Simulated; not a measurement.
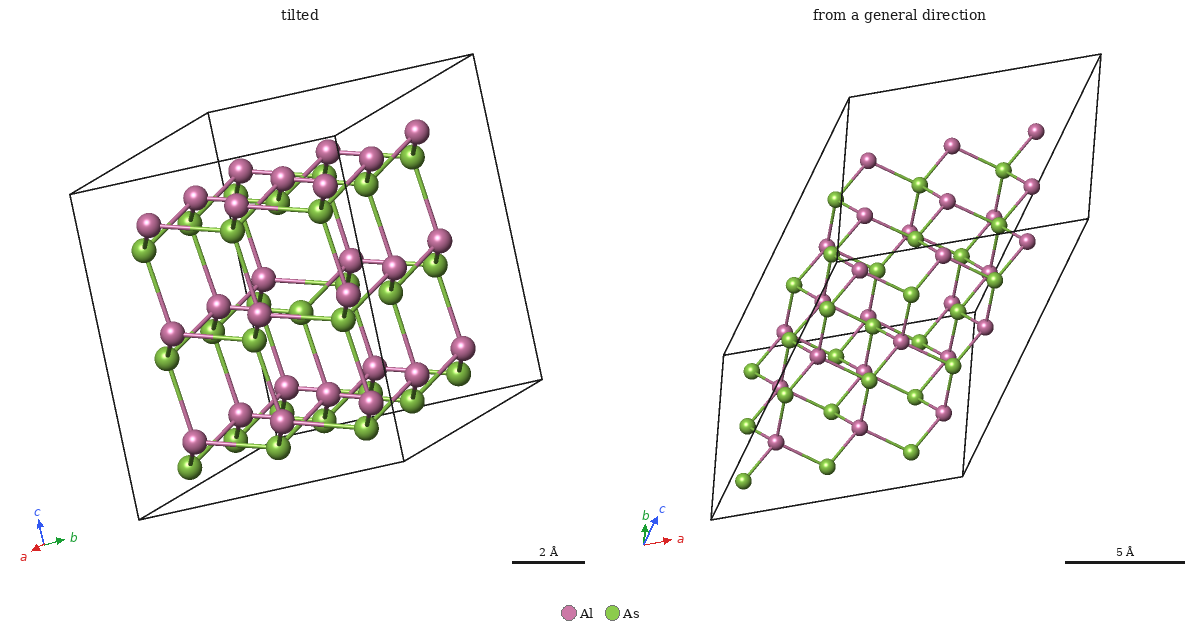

A ball-and-stick picture of a crystal structure, seen slightly off an axis and from a general direction. Thin lines show the supercell, with boundary atoms drawn in all their periodic places. The host is AlAs, in a cell of 54 sites, and the cell carries a charge of -1.

### Spot the defect.

An aluminium vacancy. Around the empty site lie four As at about 2.5 Å.

The calculation used an electronic-structure code, DFT PBE, scalar-relativistic, plane waves, PAW, with plane waves up to 420 eV, k-grid 1×1×1, Gaussian smearing of 0.01 eV, collinear spins.

### Does the defect carry a magnetic moment?

Yes, a net moment of 2.0 μB per cell in this solution, though bands are partly filled on the k-mesh, so it needn't be a moment of the defect.

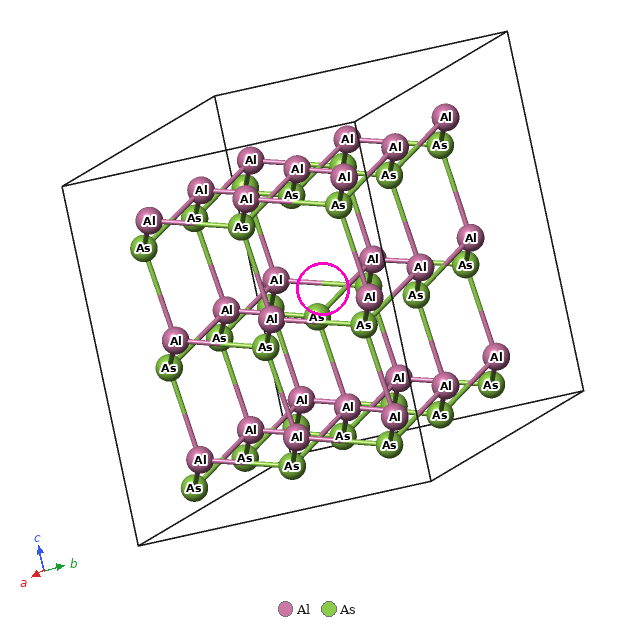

The same cell with a ring at the defect's site.

The atoms were relaxed in the host's cell with DFT PBE, scalar-relativistic, plane waves, PAW.

The PBE relaxation behind this (53 atoms in its input) took 50 s (wall time) on 4 threads of virtual AMD Turin (Zen 5), with a peak memory of 2.5 GiB. The machine was shared with other jobs. The program was a development build.
